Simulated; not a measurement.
A series of calculations on In2Ag

**1. Relaxation**

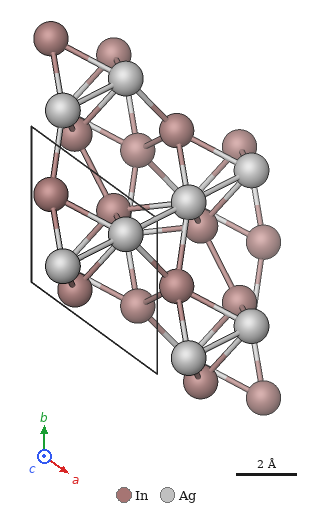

This is the input geometry for a relaxation of solid In2Ag (set up in I4/mcm). Style: ball-and-stick. Shown: the cell of the calculation, repeated 2 × 2 × 1 with one cell outlined, along the c axis.

Case: relaxed at 12 GPa.

These are results of an electronic-structure code, DFT r2SCAN, scalar-relativistic, plane waves, PAW, not measurements.

Input file:
```yaml
crystal:
  lattice:
    - [-3.2788982721, 3.2788982721, 2.7336579114]
    - [3.2788982721, -3.2788982721, 2.7336579114]
    - [3.2788982721, 3.2788982721, -2.7336579114]
  atoms:
    - { symbol: In, position: [0.1545967139, 0.6545967139, 0.8091934277] }
    - { symbol: In, position: [0.6545967139, 0.8454032861, 0.5] }
    - { symbol: In, position: [0.8454032861, 0.3454032861, 0.1908065723] }
    - { symbol: In, position: [0.3454032861, 0.1545967139, 0.5] }
    - { symbol: Ag, position: [0.75, 0.75, 0.0] }
    - { symbol: Ag, position: [0.25, 0.25, 0.0] }
basis:
  ecutwfc: 500
kpoints:
  mp_grid: { grid: [8, 8, 8] }
hamiltonian:
  xc: r2scan
scf:
  occupations: { method: gaussian, width: 0.1 }
output:
  forces: true
  stress: true
  eigenvalues: true
relax:
  adjacent_minimum: "off"
  f_tol: 0.008
  max_steps: 50
  cell: { stress_tol: 0.08, p_target: 12.0 }
```

Run as
```bash
dft run input.yaml --threads 1 --pin off --max-ram 2560MiB --backend cpu --events-out ev --progress --plain --runs-dir out
```

Where does the relaxation end?

Answer. No atom moves by more than 0.005 Å relative to the cell. The volume changes by +0.2 %, with a = b = c 5.383 → 5.390 Å (+0.1 %), α 104.9° → 104.7°, β 104.9° → 104.7°, γ 119.0° → 119.5°. Near-neighbour distances that change, for instance: Ag5–Ag6 2.734 → 2.717 Å, In1–Ag5 2.833 → 2.839 Å. The space group stays I4/mcm (No. 140). After 3 accepted moves (4 points after the start) the energy has fallen by 2.8 meV per atom. With the target pressure of 12 GPa, the enthalpy E + pV changes by −0.2 meV per atom. Largest force component: 0.019 eV/Å at the start, 0.0062 eV/Å at the end. The pressure goes from 12.23 to 11.97 GPa. At 1 point the geometry stayed and the basis and grid were re-selected for the new cell (energy shift of less than 0.05 meV per atom at most each time). The run took 3.2 min on 1 thread of Arm Neoverse V2 (shared host), peak memory 0.87 GiB.

**2. Relaxation**

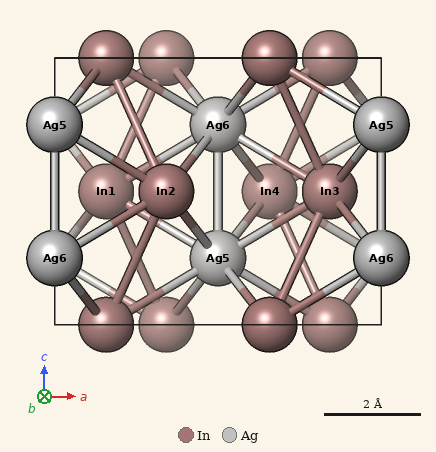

This is the input geometry for a relaxation of a crystal of In2Ag (set up in I4/mcm). Style: ball-and-stick. Shown: the conventional cell (2 times the calculation's cell), along the b axis. Lengths and directions refer to the drawn axes.

Method: DFT r2SCAN, scalar-relativistic, plane waves, PAW.

The input:
```yaml
crystal:
  lattice:
    - [-3.4345, 3.4345, 2.802]
    - [3.4345, -3.4345, 2.802]
    - [3.4345, 3.4345, -2.802]
  atoms:
    - { symbol: In, position: [0.158, 0.658, 0.816] }
    - { symbol: In, position: [0.658, 0.842, 0.5] }
    - { symbol: In, position: [0.842, 0.342, 0.184] }
    - { symbol: In, position: [0.342, 0.158, 0.5] }
    - { symbol: Ag, position: [0.75, 0.75, 0.0] }
    - { symbol: Ag, position: [0.25, 0.25, 0.0] }
basis:
  ecutwfc: 500
kpoints:
  mp_grid: { grid: [8, 8, 8] }
hamiltonian:
  xc: r2scan
scf:
  occupations: { method: gaussian, width: 0.1 }
output:
  forces: true
  stress: true
  eigenvalues: true
  write_density: true
  write_potential: true
  elf: true
  volumetric_format: npy
relax:
  adjacent_minimum: "off"
  f_tol: 0.005
  max_steps: 80
  cell: { stress_tol: 0.05 }
```

Run as
```bash
dft run input.yaml --threads 1 --pin off --max-ram 2560MiB --backend cpu --events-out ev --progress --plain --runs-dir out
```

What does the optimiser find from here?

The largest moves relative to the cell, 0.027 Å, are those of In1, In2, In3 and In4. In1 goes along [−1 −1 0]. Ag stays in place. The volume changes by +1.9 %, with a = b 6.869 → 6.853 Å (−0.2 %), c 5.604 → 5.735 Å (+2.3 %). Among the contacts that change: In1–In3 3.324 → 3.406 Å, Ag5–Ag6 2.802 → 2.868 Å, In1–In3 (another image) 3.070 → 3.008 Å, In1–Ag5 2.943 → 2.962 Å. The space group stays I4/mcm (No. 140). Over 4 accepted moves (5 points after the start) the energy falls by 27.1 meV per cell of the calculation. The largest force component goes from 0.12 to 0.0013 eV/Å. Pressure: 1.23 GPa at the start and 0.00 GPa at the end. At 1 point the geometry stayed and the basis and grid were re-selected for the new cell (energy shift of 0.8 meV per cell of the calculation at most each time). Cost: 4.3 min on 1 thread of Arm Neoverse V2, with other jobs on the host, peak memory 1.1 GiB.

History of the run:

```csv
step,"E − E(0), meV/atom","largest force component, eV/Å","pressure, GPa","volume, Å³/atom",note
0,0.00,0.1179,1.23,22.035,
1,-3.67,0.0366,-0.42,22.585,
2,-4.24,0.0054,-0.07,22.461,
3,-4.39,0.0002,0.06,22.422,
4,-4.39,0.0013,-0.01,22.446,
5,-4.52,0.0013,0.00,22.446,"same geometry, new basis"
```

The end point in the same view:

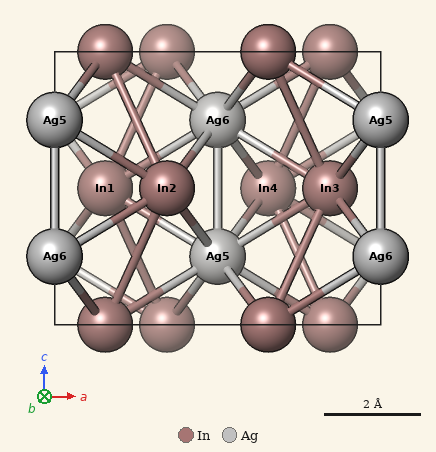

**3. A change**

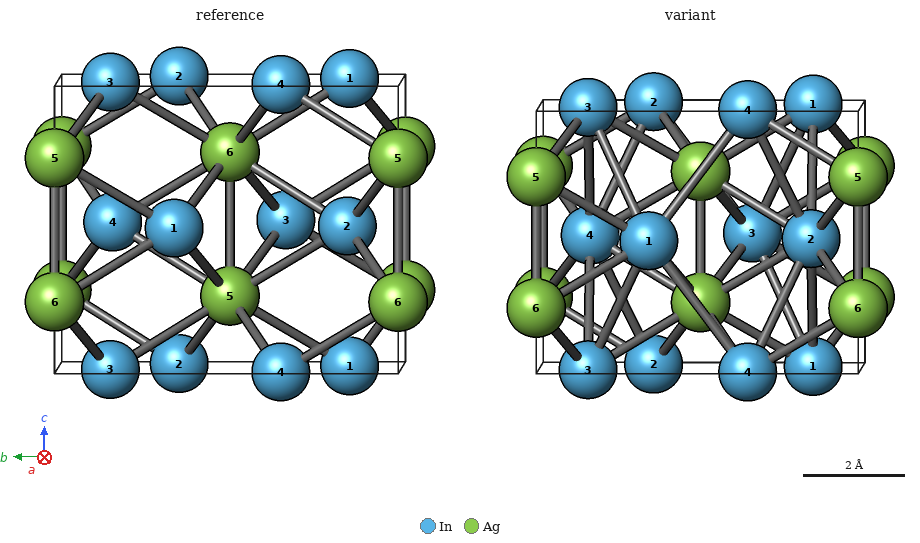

Left: a crystal of In₂Ag (set up in I4/mcm). Right: the same structure after one change, at the same scale. A ball-and-stick model of the conventional cell (2 times the calculation's cell), seen from a free direction. Lengths and directions refer to the drawn axes.

Method: DFT r2SCAN, scalar-relativistic, plane waves, PAW. Settings: plane-wave cutoff 500 eV; occupations gaussian; smearing width 0.1 eV; no spin polarisation. The k-mesh is chosen for each cell (8×8×8, 10×10×10).

The crystal is put under a hydrostatic pressure of 25 GPa. Cell and atoms are relaxed at that pressure.

> And its effect?

Energy change: +261 meV per atom. (The two runs use different k-meshes.) Pressure: 0.0 GPa before, 25.0 GPa after. Cell: a = b 6.853 → 6.420 Å (−6.3 %), c 5.735 → 5.236 Å (−8.7 %). Volume −19.9 %. The largest moves relative to the cell, 0.015 Å, are those of In1, In2, In3 and In4. In4 goes along [−1 1 0]. Ag stays in place. Near-neighbour distances before and after: In–In 3.570 → 3.278 Å, In–In 3.406 → 3.150 Å, Ag–Ag 2.868 → 2.618 Å, In–In 3.008 → 2.789 Å. The space group stays I4/mcm (No. 140).
